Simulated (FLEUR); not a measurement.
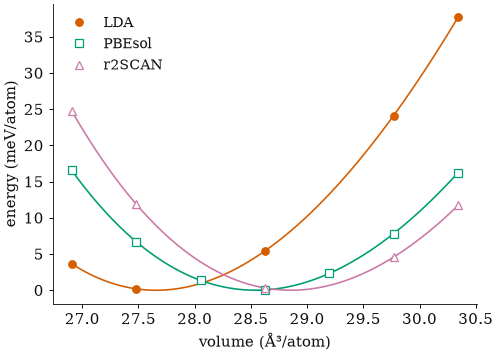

Caption: Energy against volume, with one curve for each functional, for GaSb (space group F-43m).

The fitted equilibrium volumes, smallest first, are LDA 27.657, PBEsol 28.539, r2SCAN 28.855 Å³/atom. The fitted bulk moduli, smallest first, are PBEsol 51.0, r2SCAN 53.4, LDA 54.6 GPa.

Computed with FLEUR MaX-R8.1 (later development tree): all-electron LAPW DFT, no spin polarisation; energies at scaled volumes of the given cell, shape and fractions fixed, counted from the fit's minimum, third-order Birch-Murnaghan fit. All runs: no spin polarisation.

```json
{"setting": "k mesh", "value": "8×8×8"}
{"setting": "occupations", "value": "Fermi–Dirac"}
{"setting": "smearing width", "value": "0.05 eV"}
{"setting": "potentials", "value": "all electron"}
```
